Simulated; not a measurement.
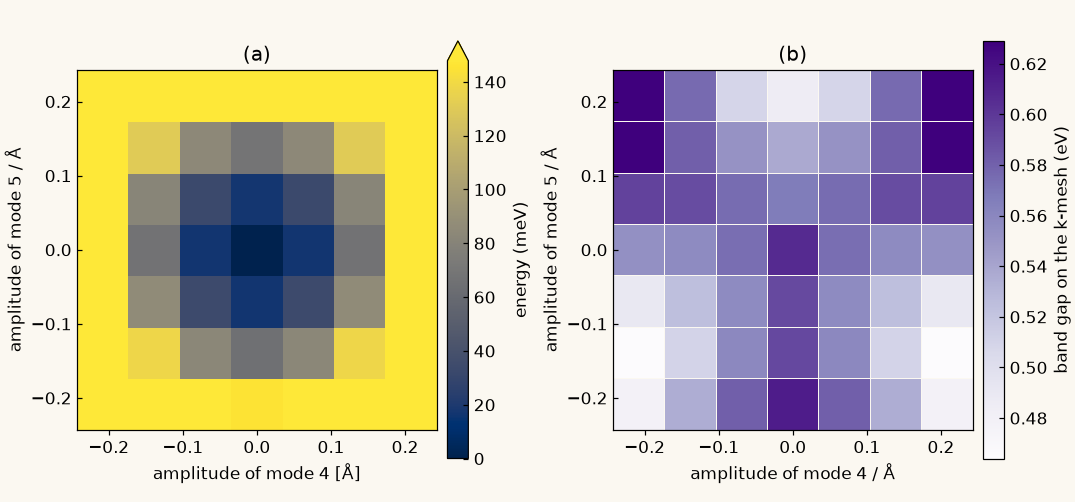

SrAlSiH (P3m1, No. 156; 4 atoms in the cell). The energy is mapped over two normal modes frozen in (zone-centre modes of the 4-atom cell of this scan). The first coordinate is: amplitude of mode 4 (147 cm⁻¹), largest displacement; the second: amplitude of mode 5 (147 cm⁻¹), largest displacement. Nothing is relaxed (the cell and all other modes fixed). The scan uses a 7 × 7 grid; 28 points were computed and 21 follow by symmetry. Points are written as (first, second). Energies are in meV per cell, from the lowest grid point. Level of theory: DFT PBE, scalar-relativistic, plane waves, PAW. Settings: cutoff 520 eV, k-mesh 9×9×6 in the order of the run's cell vectors, gaussian smearing 0.05 eV, no spin polarisation.

Panel (a) is the energy and panel (b) the computed band gap on the k-mesh on the same grid.

Drawn: one coloured cell a grid point, one colour for all values above the top of the scale.

> How does the band gap on the k-mesh vary over the map, and what is it at the lowest grid point?

It runs from 0.46 eV at (−0.208 Å, −0.139 Å) to 0.63 eV at (−0.208 Å, 0.139 Å). At the lowest grid point, (0.000 Å, 0.000 Å), it is 0.61 eV.

| second ↓, first → | −0.208 | −0.139 | −0.069 | 0.000 | 0.069 | 0.139 | 0.208 |
| --- | --- | --- | --- | --- | --- | --- | --- |
| 0.208 | 0.63 | 0.58 | 0.51 | 0.49 | 0.51 | 0.58 | 0.63 |
| 0.139 | 0.63 | 0.58 | 0.55 | 0.54 | 0.55 | 0.58 | 0.63 |
| 0.069 | 0.59 | 0.59 | 0.57 | 0.57 | 0.57 | 0.59 | 0.59 |
| 0.000 | 0.55 | 0.56 | 0.57 | 0.61 | 0.57 | 0.56 | 0.55 |
| −0.069 | 0.49 | 0.52 | 0.56 | 0.59 | 0.56 | 0.52 | 0.49 |
| −0.139 | 0.46 | 0.51 | 0.56 | 0.59 | 0.56 | 0.51 | 0.46 |
| −0.208 | 0.48 | 0.54 | 0.58 | 0.61 | 0.58 | 0.54 | 0.48 |

Time and hardware: the run behind this (4 atoms in its input) needed 27 min of wall time on one thread of Arm Neoverse N1. Command: `dft run input.yaml --threads 1 --pin off --max-ram 2048MiB --backend cpu --events-out ev --progress --plain --runs-dir out`. The host was shared, and the program was a development build.
